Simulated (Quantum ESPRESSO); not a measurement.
## Energy of GePd along an even scaling of the cell

System: GePd (8 atoms in the cell).
Method: Kohn-Sham DFT of a periodic cell, LDA, GBRV 1.5 LDA, no spin polarisation (Quantum ESPRESSO 7.5).

The 7 runs differ only in the geometry, by an even scaling of the cell at fixed fractional positions. The structure derives from an entry of the Crystallography Open Database.

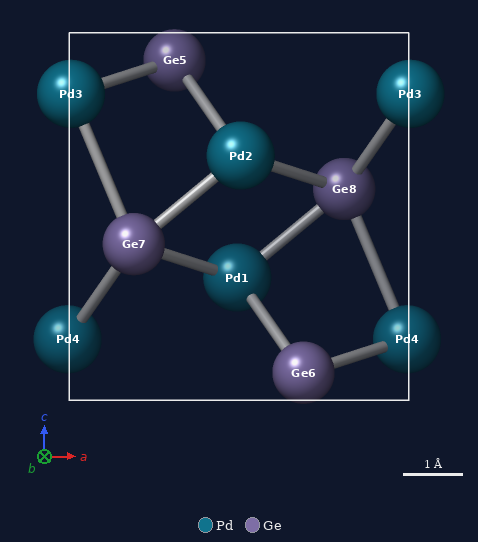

Figure 1. The structure of run 4 (ball-and-stick view of the cell of the calculation, along the b axis; atoms are numbered from 1 in the order of the input). An atom can appear more than once, as a periodic image.

### Input of run 4
```
&CONTROL
  calculation = 'scf'
  prefix = 'pwscf'
  outdir = './tmp'
  pseudo_dir = './pseudo'
  tstress = .true.
  disk_io = 'nowf'
/
&SYSTEM
  ibrav = 0
  nat = 8
  ntyp = 2
  ecutwfc = 45
  ecutrho = 360
  nbnd = 76
  occupations = 'smearing'
  smearing = 'fd'
  degauss = 0.00367493
/
&ELECTRONS
  conv_thr = 1.6d-09
  electron_maxstep = 120
  mixing_beta = 0.5
/
ATOMIC_SPECIES
Pd   106.4200 pd_lda_v1.4.uspp.F.UPF
Ge    72.6300 ge_lda_v1.4.uspp.F.UPF
CELL_PARAMETERS angstrom
   5.7820000000    0.0000000000    0.0000000000
   0.0000000000    3.4810000000    0.0000000000
   0.0000000000    0.0000000000    6.2590000000
ATOMIC_POSITIONS crystal
Pd     0.4950000000    0.7500000000    0.3340000000
Pd     0.5050000000    0.2500000000    0.6660000000
Pd     0.0050000000    0.2500000000    0.8340000000
Pd     0.9950000000    0.7500000000    0.1660000000
Ge     0.3100000000    0.7500000000    0.9250000000
Ge     0.6900000000    0.2500000000    0.0750000000
Ge     0.1900000000    0.2500000000    0.4250000000
Ge     0.8100000000    0.7500000000    0.5750000000
K_POINTS automatic
3 4 3 0 0 0
```

Command:
```bash
OMP_NUM_THREADS=1 mpirun -n 2 pw.x -nk 2 -in pw.in > pw.out
```

Run 2 differs from it as follows:
```diff
-   5.7820000000    0.0000000000    0.0000000000
-   0.0000000000    3.4810000000    0.0000000000
-   0.0000000000    0.0000000000    6.2590000000
+   5.7038552855    0.0000000000    0.0000000000
+   0.0000000000    3.4339536923    0.0000000000
+   0.0000000000    0.0000000000    6.1744085493
```

### Results, with one run withheld

| run | volume per atom (Å³) | free energy per atom, from the lowest run given (meV) | pressure (GPa) |
| --- | --- | --- | --- |
| 1 | 14.802 | 35.02 | 11.78 |
| 2 | 15.117 | ? | ? |
| 3 | 15.432 | 4.24 | 3.57 |
| 4 | 15.747 | 0.00 | 0.18 |
| 5 | 16.062 | 2.05 | −2.82 |
| 6 | 16.377 | 9.63 | −5.48 |
| 7 | 16.692 | 22.20 | −7.83 |

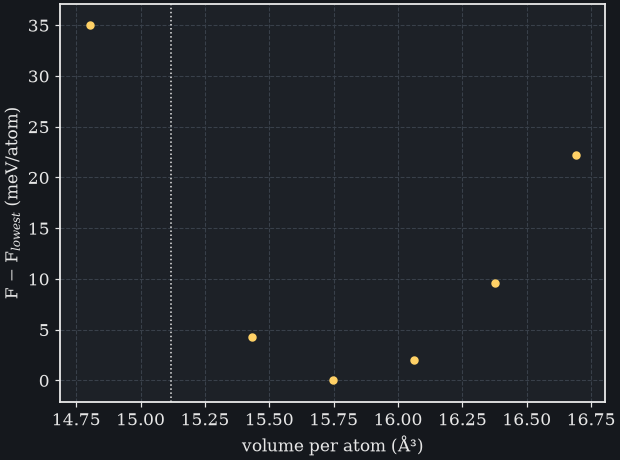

Figure 2. Free energy per atom of the runs given; the dotted line marks run 2.

Estimate the energy of run 2 from the others.

A cubic polynomial in V^(−2/3) (the Birch–Murnaghan form), fitted to the 6 runs given, misses them by at most 0.02 meV per atom. With x = V^(−2/3) − 0.15861 Å⁻², it reads F = −0.045609 − 317.78 x + 6.8998e+05 x² + 2.4377e+06 x³ (meV per atom). At run 2 it gives 15.61 meV per atom, and the run itself gives 15.60. The slope of the fit gives a pressure −dF/dV of 7.74 GPa there, and the run prints 7.42 GPa. The two needn't agree exactly: the fit is approximate, and the printed stress carries an error of its own. The fit has its minimum at 15.796 Å³ per atom, where V d²F/dV² gives 157 GPa. Cell shape and fractional positions are held, so this is the stiffness under even scaling; the relaxed bulk modulus wasn't computed.

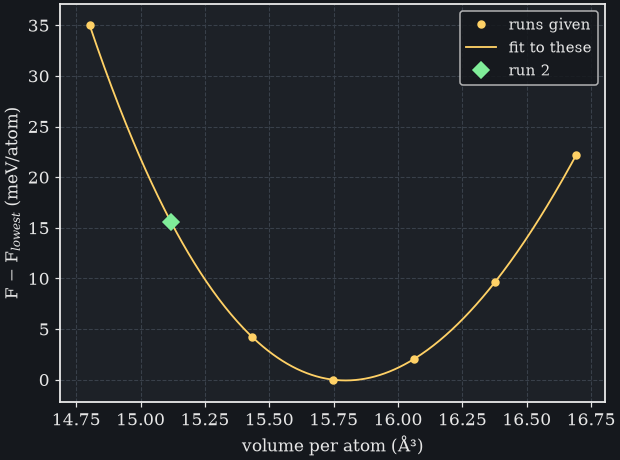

Figure 3. The fit and the withheld run.

### Some lines of the output (run 2)
```
[...]
     total energy              =   -1645.45023697 Ry
     total energy              =   -1647.02651399 Ry
     total energy              =   -1647.77192454 Ry
     total energy              =   -1647.77663597 Ry
     total energy              =   -1647.77710950 Ry
     total energy              =   -1647.77713419 Ry
     total energy              =   -1647.77713517 Ry
     total energy              =   -1647.77713523 Ry
     total energy              =   -1647.77713524 Ry
     the Fermi energy is    16.6378 ev
!    total energy              =   -1647.77713524 Ry
     The total energy is F=E-TS. E is the sum of the following terms:
     Computing stress (Cartesian axis) and pressure
          total   stress  (Ry/bohr**3)                   (kbar)     P=       74.16
```

Notes on the run: negative rho. Points of doubt noted for this run: coarse mesh.

Time and hardware: 7 timed runs behind this (LDA single point; inputs of 8 atoms) took 85 to 99 s of wall time each (median 93 s), on 2 MPI ranks of Arm Neoverse N1. The hosts were shared, so the times are rough.
